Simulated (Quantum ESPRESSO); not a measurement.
**Energy of Sn₃Se along an even scaling of the cell**

System: Sn₃Se (Pm-3m, 4 atoms in the cell).
Method: Kohn-Sham DFT of a periodic cell, LDA, GBRV 1.5 LDA, no spin polarisation (Quantum ESPRESSO 7.5).

The 7 runs differ only in the geometry, by an even scaling of the cell at fixed fractional positions. The structure derives from a Materials Project entry.

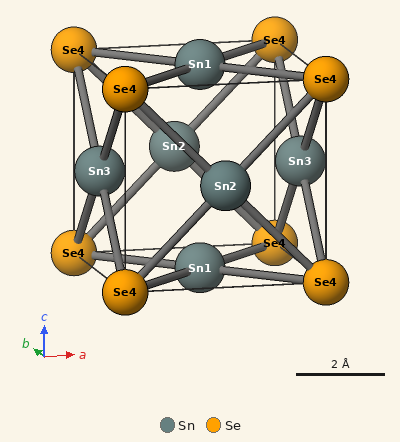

Figure 1. The structure of run 4 (ball-and-stick view of the cell of the calculation, seen slightly off an axis; atoms are numbered from 1 in the order of the input).

## Input of run 4
```
&CONTROL
  calculation = 'scf'
  prefix = 'pwscf'
  outdir = './tmp'
  pseudo_dir = './pseudo'
  tprnfor = .true.
  tstress = .true.
  disk_io = 'nowf'
/
&SYSTEM
  ibrav = 0
  nat = 4
  ntyp = 2
  ecutwfc = 68
  ecutrho = 544
  nbnd = 33
  occupations = 'smearing'
  smearing = 'fd'
  degauss = 0.00367493
/
&ELECTRONS
  conv_thr = 8d-10
  electron_maxstep = 120
  mixing_beta = 0.5
/
ATOMIC_SPECIES
Sn   118.7100 sn_lda_v1.4.uspp.F.UPF
Se    78.9710 se_lda_v1.uspp.F.UPF
CELL_PARAMETERS angstrom
   4.7418790000    0.0000000000    0.0000000000
   0.0000000000    4.7418790000    0.0000000000
   0.0000000000    0.0000000000    4.7418790000
ATOMIC_POSITIONS crystal
Sn     0.5000000000    0.5000000000    0.0000000000
Sn     0.5000000000    0.0000000000    0.5000000000
Sn     0.0000000000    0.5000000000    0.5000000000
Se     0.0000000000    0.0000000000    0.0000000000
K_POINTS automatic
6 6 6 0 0 0
```

Command:
```bash
OMP_NUM_THREADS=1 mpirun -n 2 pw.x -nk 2 -in pw.in > pw.out
```

Lattice vectors (Å) and fractional positions of run 4:
```
   4.741879    0.000000    0.000000
   0.000000    4.741879    0.000000
   0.000000    0.000000    4.741879
Sn  0.500000  0.500000  0.000000
Sn  0.500000  0.000000  0.500000
Sn  0.000000  0.500000  0.500000
Se  0.000000  0.000000  0.000000
```

Run 2 differs from it as follows:
```diff
-   4.7418790000    0.0000000000    0.0000000000
-   0.0000000000    4.7418790000    0.0000000000
-   0.0000000000    0.0000000000    4.7418790000
+   4.6777916979    0.0000000000    0.0000000000
+   0.0000000000    4.6777916979    0.0000000000
+   0.0000000000    0.0000000000    4.6777916979
```

## Results, with one run withheld

| run | volume per atom (Å³) | free energy per atom, from the lowest run given (meV) | pressure (GPa) |
| --- | --- | --- | --- |
| 1 | 25.056 | 0.00 | −1.23 |
| 2 | 25.590 | ? | ? |
| 3 | 26.123 | 13.78 | −3.26 |
| 4 | 26.656 | 25.49 | −4.13 |
| 5 | 27.189 | 39.97 | −4.90 |
| 6 | 27.722 | 56.83 | −5.58 |
| 7 | 28.255 | 75.86 | −6.17 |

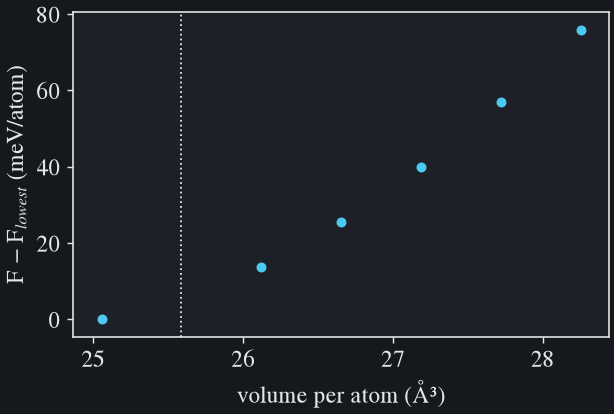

Figure 2. Free energy per atom of the runs given; the dotted line marks run 2.

What should run 2 give?

A cubic polynomial in V^(−2/3) (the Birch–Murnaghan form), fitted to the 6 runs given, misses them by at most 0.01 meV per atom. With x = V^(−2/3) − 0.11167 Å⁻², it reads F = 29.086 − 9360.4 x + 7.0816e+05 x² + 1.9978e+06 x³ (meV per atom). At run 2 it gives 5.15 meV per atom, and the run itself gives 5.17. The slope of the fit gives a pressure −dF/dV of −2.09 GPa there, and the run prints −2.30 GPa. The two needn't agree exactly: the fit is approximate, and the printed stress carries an error of its own. The fit has no minimum inside this range.

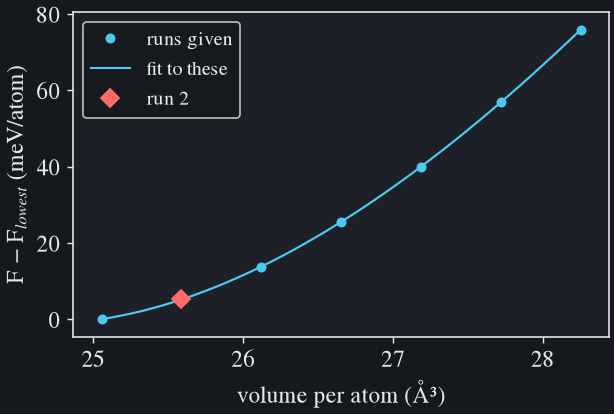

Figure 3. The fit and the withheld run.

## Some lines of the output (run 2)
```
[...]
     total energy              =    -519.33437253 Ry
     total energy              =    -519.76073293 Ry
     total energy              =    -519.86946632 Ry
     total energy              =    -519.88977291 Ry
     total energy              =    -519.89051941 Ry
     total energy              =    -519.89057065 Ry
     total energy              =    -519.89059160 Ry
     total energy              =    -519.89059267 Ry
     total energy              =    -519.89059315 Ry
     the Fermi energy is    10.1305 ev
!    total energy              =    -519.89059316 Ry
     The total energy is F=E-TS. E is the sum of the following terms:
     Computing stress (Cartesian axis) and pressure
          total   stress  (Ry/bohr**3)                   (kbar)     P=      -23.05
```

Cost: 7 timed runs behind this (LDA single point; inputs of 4 atoms) took 2.1 to 2.4 min of wall time each (median 2.1 min), on 2 MPI ranks of Intel Xeon at 2.5 GHz (Skylake/Cascade Lake). The hosts were shared with other jobs.
